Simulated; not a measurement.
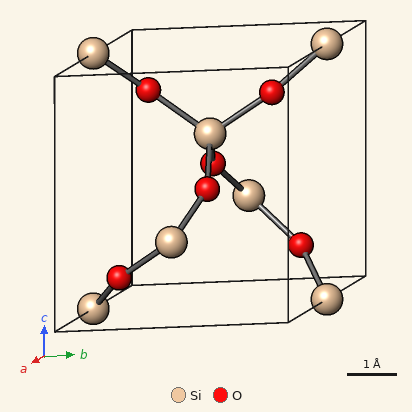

Drawn in the ball-and-stick manner and seen slightly off an axis. The lines enclose the conventional unit cell; boundary atoms appear with their images.

Q: Determine the stoichiometry.

A: SiO$_{2}$. The cell holds 3 Si, 6 O, counting shared atoms by their share.

Q: Which of the 230 space groups is it?

A: P6_422 (No. 181), with Si on 3c and O on 6j.

Q: Describe the environment of the O atoms.

A: Each O has two Si in a bent arrangement at about 1.6 Å.

Its origin is a structure listed in the Materials Project. The cell was then strained or its atoms displaced on purpose. It went into a calculation with the program.

At this level of theory the cell isn't at rest (compressed, at 21 GPa and force components up to 0.8 eV/Å), so its distances can differ from those at equilibrium, the more so the softer the solid.

Time and hardware: the LDA single point behind this (9 atoms in its input) took 13 s (wall time) on 2 threads of AMD EPYC (Zen 3), with a peak memory of 0.36 GiB. The host was shared, and the program was a development build.
